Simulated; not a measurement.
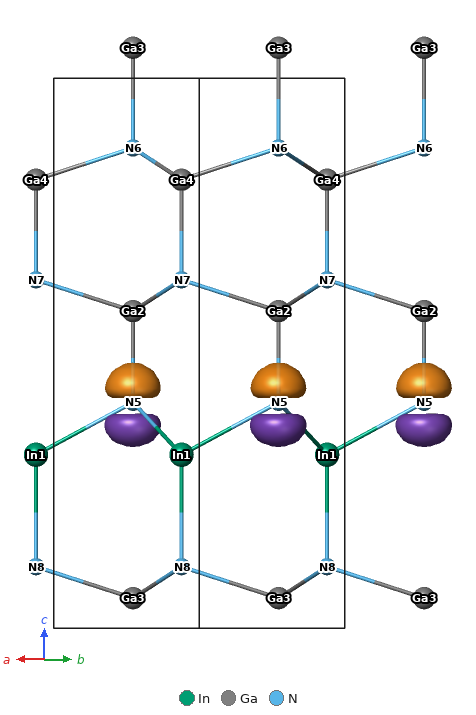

InGa₃N₄: one atom of the 8-atom cell (and its periodic copies) was moved a little. Density after less density before, orange at +0.4 and purple at −0.4 e/Å³, seen along [110]; cell a = 3.31 Å, b = 3.31 Å, c = 10.83 Å, α = 90.00°, β = 90.00°, γ = 120.00°. The lobes lie largely inside the PAW sphere, where the density is a smoothed one.

Space group P3m1. The cell comes from a database of computed structures, not from a measurement.

Theory: DFT PBE, scalar-relativistic, plane waves, PAW.

> Find the displaced atom and its direction.

N5 moved towards the orange lobe, upwards in the picture. In the run the shift was 0.15 Å along [0 0 1] in the axes of the cell drawn.

> What restoring force does the calculation give for this move?

The force on it changes by 3.94 eV/Å along the move, against it: a stiffness of about 26 eV/Å² for this sublattice shift.

Run times: 64 s (moved atom) and 64 s (base cell), on 2 threads of Intel(R) Xeon(R) Platinum 8259CL CPU @ 2.50GHz (Skylake/Cascade Lake), with other jobs on the host.
